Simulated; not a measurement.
The calculation's input:

```
crystal:
  lattice:
    - [2.3915675751, 0.0, 0.0]
    - [0.0, 2.3915675751, 0.0]
    - [0.0, 0.0, 2.3924493948]
  atoms:
    - { symbol: P, position: [0.0, 0.0, 0.0] }
basis:
  ecutwfc: 420
kpoints:
  mp_grid: { grid: [18, 18, 18] }
hamiltonian:
  xc: pbesol
  dispersion: d3bj
scf:
  occupations: { method: gaussian, width: 0.1 }
output:
  forces: true
  stress: true
  eigenvalues: true
  write_density: true
  write_potential: true
  elf: true
  volumetric_format: npy
relax:
  adjacent_minimum: "off"
  f_tol: 0.005
  max_steps: 80
  cell: { stress_tol: 0.05 }
```

Run with:

```sh
dft run input.yaml --threads 1 --pin off --max-ram 2560MiB --backend cpu --events-out ev --progress --plain --runs-dir out
```

Below, planes, directions and counts refer to the conventional cell (a = 2.39 Å, b = 2.39 Å, c = 2.39 Å, α = 90.00°, β = 90.00°, γ = 90.00°).

The fields are those of the run's last geometry, not of the input's.

Space group Pm-3m; computed without spin polarisation.

Level of theory: DFT PBEsol+D3(BJ), scalar-relativistic, plane waves, PAW.

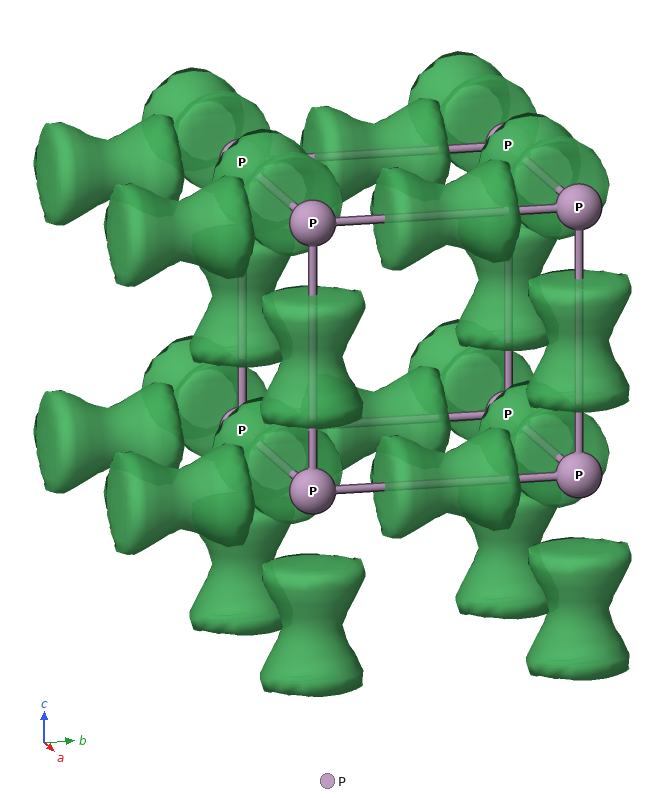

P. Isosurface of the ELF at 0.75 (green), seen slightly off an axis. Core shells and regions of very low density are left out. Sticks mark near contacts.

In a PAW calculation such maps are meaningful between the atoms, not at the nuclei.

**Where are the electrons localised?**

The ELF exceeds this value in three regions between bonded P–P atoms, counted in one cell of 1 atoms. Regions shared between cells count once.

Values along some short contacts:
P–P (2.39 Å): the ELF peaks at about 0.85 between the atoms.

Timing: a run of the PBEsol+D3(BJ) cell relaxation behind this took 14 s on one thread of Arm Neoverse V2, with a peak memory of 0.35 GiB. The host was shared, and the program was a development build.
